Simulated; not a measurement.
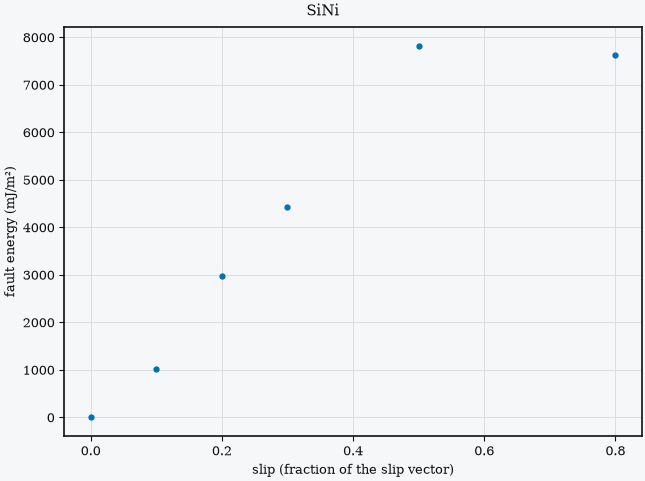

The figure shows the fault energy against slip for SiNi, space group Pnma (No. 62).

The given structure:
```yaml
crystal:
  lattice:
    - [-5.08783, 0.00000, 0.00000]
    - [0.00000, -3.35777, 0.00000]
    - [0.00000, 0.00000, 11.05566]
  atoms:
    - { symbol: Si, position: [0.67857, 0.25000, 0.79328] }
    - { symbol: Si, position: [0.67857, 0.25000, 0.29328] }
    - { symbol: Si, position: [0.82143, 0.75000, 0.04328] }
    - { symbol: Si, position: [0.82143, 0.75000, 0.54328] }
    - { symbol: Si, position: [0.17857, 0.25000, 0.95672] }
    - { symbol: Si, position: [0.17857, 0.25000, 0.45672] }
    - { symbol: Si, position: [0.32143, 0.75000, 0.20672] }
    - { symbol: Si, position: [0.32143, 0.75000, 0.70672] }
    - { symbol: Ni, position: [0.99070, 0.75000, 0.84369] }
    - { symbol: Ni, position: [0.99070, 0.75000, 0.34369] }
    - { symbol: Ni, position: [0.50930, 0.25000, 0.09369] }
    - { symbol: Ni, position: [0.50930, 0.25000, 0.59369] }
    - { symbol: Ni, position: [0.49070, 0.75000, 0.90631] }
    - { symbol: Ni, position: [0.49070, 0.75000, 0.40631] }
    - { symbol: Ni, position: [0.00930, 0.25000, 0.15631] }
    - { symbol: Ni, position: [0.00930, 0.25000, 0.65631] }
```

Calculation: rigid slide of a crystal across a plane by tilting cell vector c, one fault a cell, unrelaxed, by plane-wave density functional theory with PAW datasets, free energies less that of the undisturbed cell; scalar-relativistic. Level: PBEsol, no spin polarisation.

| setting | value |
| --- | --- |
| wave cutoff | 420 eV |
| k mesh | 8×12×4 |
| occupations | Gaussian |
| smearing width | 0.15 eV |
| k shift | (0, 0, 0) (mesh steps) |
| start | relaxed |
| height of the cut | 0 (fraction of cell vector c) |
| slip vector | (1, 0) (multiples of cell vectors a and b) |

The points at slip 0.4 and 0.6 are left out of the plot. What values does the calculation give there?

| slip (fraction of the slip vector) | fault energy (mJ/m²) |
| --- | --- |
| 0.4 | 5380.2 |
| 0.6 | 12916.1 |

Note: atoms far too close at some points of the scan; no spin polarisation, a magnetic state may lie lower.

Cost: 8 of the runs behind this (PBEsol single point; inputs of 16 atoms) took 39 to 53 s of wall time each (median 46 s), on 2 threads of Intel Xeon 6975P-C (Granite Rapids). Launch command: `dft run input.yaml --threads 2 --pin off --max-ram 5120MiB --backend cpu --events-out ev --progress --plain --runs-dir out`. The hosts were shared, so the times are rough. The program was a development build.
